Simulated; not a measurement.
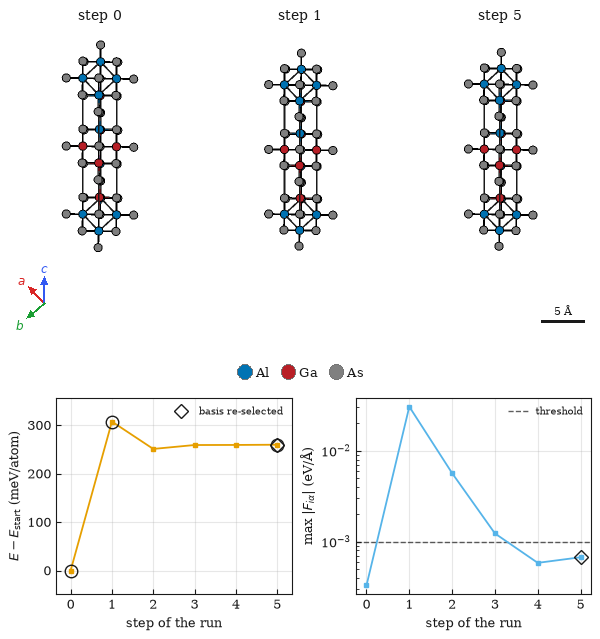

Frames of a relaxation of a crystal of AlGaAs₂ (set up in R3m), marked on the history of the run. Style: ball-and-stick. Shown: the conventional cell (3 times the calculation's cell), from a free direction. Lengths and directions refer to the drawn axes.

Theory: DFT PBE, scalar-relativistic, plane waves, PAW; settings changed.

Input
```yaml
crystal:
  lattice:
    - [1.9624502027, 1.1330211528, 6.40636138]
    - [-1.9624502027, 1.1330211528, 6.40636138]
    - [0.0, -2.2660423056, 6.40636138]
  atoms:
    - { symbol: Al, position: [0.9997300035, 0.9997300035, 0.9997300035] }
    - { symbol: Ga, position: [0.5001571534, 0.5001571534, 0.5001571534] }
    - { symbol: As, position: [0.124709157, 0.124709157, 0.124709157] }
    - { symbol: As, position: [0.6254046861, 0.6254046861, 0.6254046861] }
basis:
  ecutwfc: 420
  xc_grid: 4
kpoints:
  mp_grid: { grid: [12, 12, 12] }
hamiltonian:
  xc: pbe
scf:
  occupations: { method: fixed }
  mixing: { algorithm: broyden, beta: 0.2 }
output:
  forces: true
  eigenvalues: true
  stress: true
relax:
  adjacent_minimum: "off"
  f_tol: 0.001
  max_steps: 60
  cell: { stress_tol: 0.02, p_target: 25.0 }
```

Launched with:
```bash
dft run input.yaml --threads 2 --pin off --max-ram 7168MiB --backend cpu --events-out ev --progress --plain --runs-dir out
```

What happens along the run?

Answer. The atoms keep their places relative to the cell (all moves are under 0.005 Å). The drawn cell changes as follows: a = b 3.925 → 3.755 Å (−4.3 %), c 19.219 → 18.377 Å (−4.4 %); the volume changes by −12.5 %. Near-neighbour distances that change, for instance: Al1–As3 2.402 → 2.297 Å, Ga2–As3 2.406 → 2.302 Å, Al1–As4 2.399 → 2.295 Å. The space group stays R3m (No. 160). After 4 accepted moves (5 points after the start) the energy has risen by 260 meV per atom. With the target pressure of 25 GPa, the enthalpy E + pV changes by −157 meV per atom. Largest force component: 0.00033 eV/Å at the start, 0.00067 eV/Å at the end. The pressure goes from 7.99 to 24.98 GPa. The SCF was repeated once at an unchanged geometry on a basis and grid sized afresh for the cell, which shifted the energy by 0.5 meV per atom at most. Cost: 72 s on 2 threads of Intel(R) Xeon(R) 6975P-C (Granite Rapids), with other jobs on the host, peak memory 0.76 GiB. From step 0 to 1: volume −13.9 %, energy +307 meV per atom. From step 1 to 5: volume +1.6 %, energy −47.8 meV per atom.

| step | E − E(0), meV/atom | largest force component, eV/Å | pressure, GPa | volume, Å³/atom | note |
| --- | --- | --- | --- | --- | --- |
| 0 | 0.00 | 0.0003 | 7.99 | 21.367 |  |
| 1 | 307.43 | 0.0305 | 27.63 | 18.405 |  |
| 2 | 250.94 | 0.0057 | 24.54 | 18.753 |  |
| 3 | 259.03 | 0.0012 | 24.99 | 18.700 |  |
| 4 | 259.19 | 0.0006 | 25.00 | 18.699 |  |
| 5 | 259.67 | 0.0007 | 24.98 | 18.699 | same geometry, new basis |
